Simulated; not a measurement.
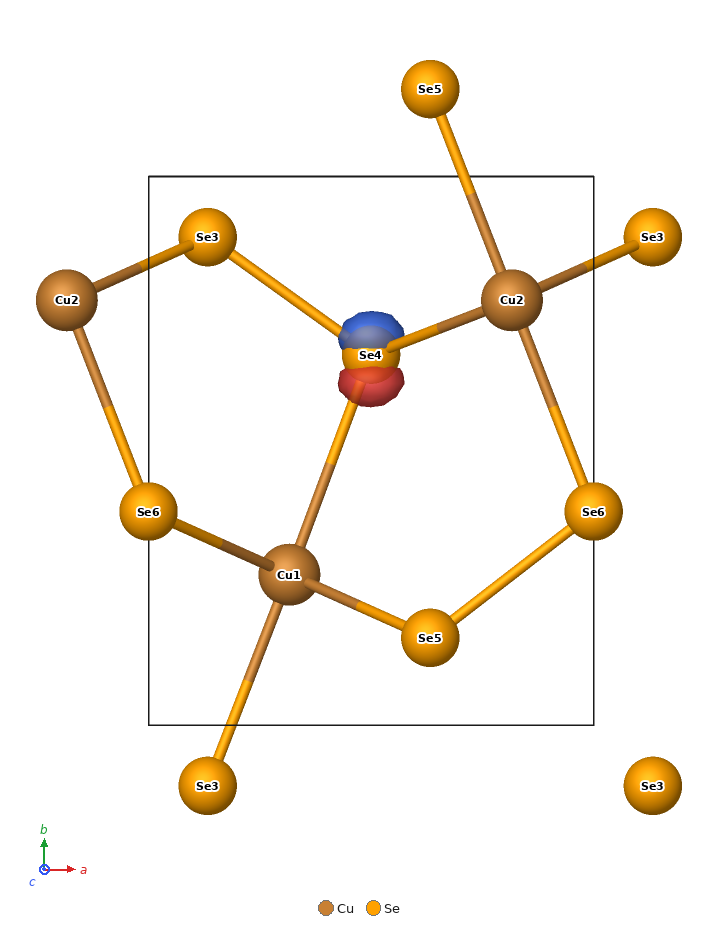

CuSe₂: one atom of the 6-atom cell (and its periodic copies) was moved a little. Density after less density before, blue at +3 and red at −3 e/Å³, seen along the c axis; cell a = 5.03 Å, b = 6.19 Å, c = 3.74 Å, α = 90.00°, β = 90.00°, γ = 90.00°. The lobes lie largely inside the PAW sphere, where the density is a smoothed one.

Space group Pnnm; the calculation finds a residual pressure of about 3 GPa at this fixed cell; spin-polarised. Not relaxed before the move (largest force component 0.4 eV/Å).

Theory: DFT PBE, scalar-relativistic, plane waves, PAW.

Find the displaced atom and its direction.

Answer. Se4 moved towards the blue lobe, upwards in the picture. In the run the shift was 0.10 Å along [0 1 0] in the axes of the cell drawn.

What restoring force does the calculation give for this move?

Answer. The force on it changes by 0.81 eV/Å along the move, against it: a stiffness of about 8.1 eV/Å² for this sublattice shift.

Run times: of two timed runs behind this (inputs of 6 atoms), the shorter needed 2.7 min of wall time and the longer 2.8 min, on 2 threads of Intel Xeon at 2.5 GHz (Skylake/Cascade Lake). The hosts were shared with other jobs. The program was a development build.
